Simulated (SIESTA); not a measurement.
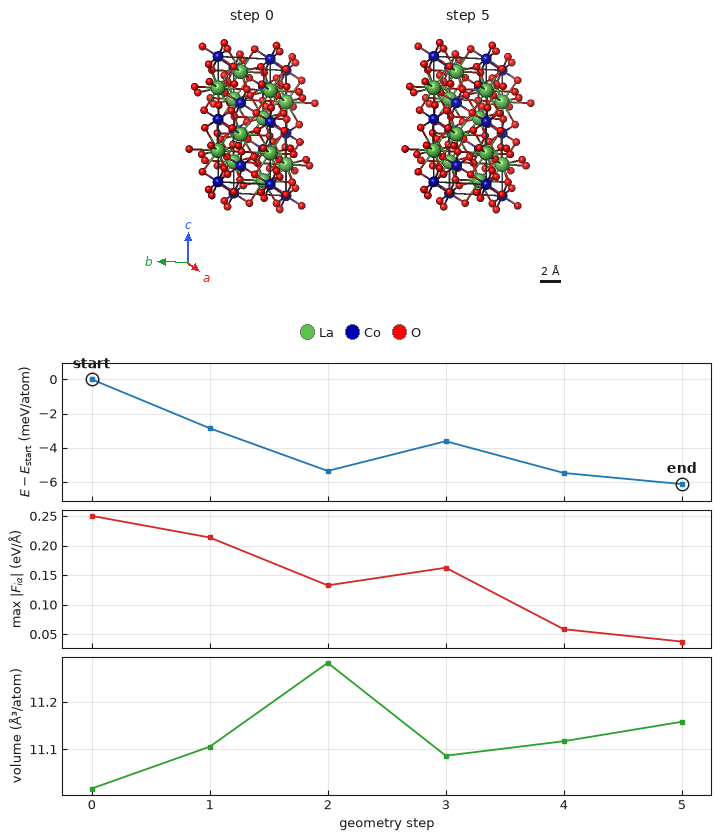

First and last geometry of a relaxation of crystalline LaCoO$_{3}$ (set up in R-3c), with the history of the run. A ball-and-stick model of the conventional cell (3 times the calculation's cell), seen from a free direction. Lengths and directions refer to the drawn axes.

The run lets cell and atoms move.

All numbers below come from Kohn-Sham DFT of a periodic cell, PBEsol, PseudoDojo 0.4 standard, converted to PSML (SIESTA 5.4.2).

Input
```
SystemName                      LaCoO3
SystemLabel                     LaCoO3
NumberOfSpecies                 3
NumberOfAtoms                   10
%block ChemicalSpeciesLabel
  1  57 La
  2  27 Co
  3   8 O
%endblock ChemicalSpeciesLabel

LatticeConstant                 1.0 Ang
%block LatticeVectors
     2.7106652673     1.5650033217     4.3284811391
    -2.7106652673     1.5650033217     4.3284811391
     0.0000000000    -3.1300066435     4.3284811391
%endblock LatticeVectors
AtomicCoordinatesFormat         Fractional
%block AtomicCoordinatesAndAtomicSpecies
     0.7500000000     0.7500000000     0.7500000000  1  La
     0.2500000000     0.2500000000     0.2500000000  1  La
     0.5000000000     0.5000000000     0.5000000000  2  Co
     0.0000000000     0.0000000000     0.0000000000  2  Co
     0.6978500000     0.2500000000     0.8021500000  3  O
     0.2500000000     0.8021500000     0.6978500000  3  O
     0.8021500000     0.6978500000     0.2500000000  3  O
     0.3021500000     0.7500000000     0.1978500000  3  O
     0.7500000000     0.1978500000     0.3021500000  3  O
     0.1978500000     0.3021500000     0.7500000000  3  O
%endblock AtomicCoordinatesAndAtomicSpecies

%block kgrid.MonkhorstPack
    4   0   0  0.0
    0   4   0  0.0
    0   0   4  0.0
%endblock kgrid.MonkhorstPack
XC.Functional                   GGA
XC.Authors                      PBEsol
PAO.BasisSize                   DZP
PAO.EnergyShift                 0.002 Ry
Mesh.Cutoff                     800 Ry
Spin                            polarized
%block DM.InitSpin
    1   0.000
    2   0.000
    3   2.000
    4   2.000
    5   0.000
    6   0.000
    7   0.000
    8   0.000
    9   0.000
   10   0.000
%endblock DM.InitSpin
OccupationFunction              FD
ElectronicTemperature           0.05 eV
MaxSCFIterations                200
SCF.MustConverge                false
SCF.Mixer.Method                Pulay
SCF.Mixer.Weight                0.1
SCF.Mixer.History               10
SCF.DM.Tolerance                5.0e-05
SCF.H.Tolerance                 1.0e-03 eV
WriteForces                     true
Charge.Mulliken                 end
MD.TypeOfRun                    Broyden
MD.Steps                        40
MD.MaxForceTol                  0.02 eV/Ang
MD.MaxDispl                     0.1 Ang
WriteCoorStep                   true
AtomCoorFormatOut               Fractional
MD.VariableCell                 true
MD.MaxStressTol                 0.1 GPa
%block PAO.Basis
  La 5
  n=5 0 1
    4.308
  n=6 0 2
    9.500 0.000
  n=5 1 1
    5.098
  n=6 1 1
    9.500
  n=5 2 2
    8.897 0.000
%endblock PAO.Basis
```

Run as
```bash
siesta LaCoO3.fdf > LaCoO3.out 2>&1
```

> Read the history and describe the run.

The run was cut off at its time limit before the relaxation converged, so the last structure is only a point on the way. Over 5 geometry steps the energy falls by 6.1 meV per atom. The largest force component goes from 0.25 to 0.038 eV/Å. The pressure goes from 4.70 to 1.47 GPa. The largest moves relative to the cell, 0.039 Å, are those of O atoms. La and Co stay in place. The drawn cell changes as follows: a = b 5.421 → 5.452 Å (+0.6 %), c 12.985 → 13.005 Å (+0.2 %); the volume changes by +1.3 %. Among the contacts that change: La–O 2.428 → 2.480 Å, La–O 2.993 → 2.972 Å, Co–La 3.312 → 3.329 Å, Co–La 3.246 → 3.251 Å. Bond angles that change, for instance: Co–O–Co 163.1° → 165.3°. The space group stays R-3c (No. 167).

The PBEsol cell relaxation behind this (10 atoms in its input) was stopped at its time limit after 54 min of wall time on one thread of Arm Neoverse V1. The host was shared, so the time is rough.
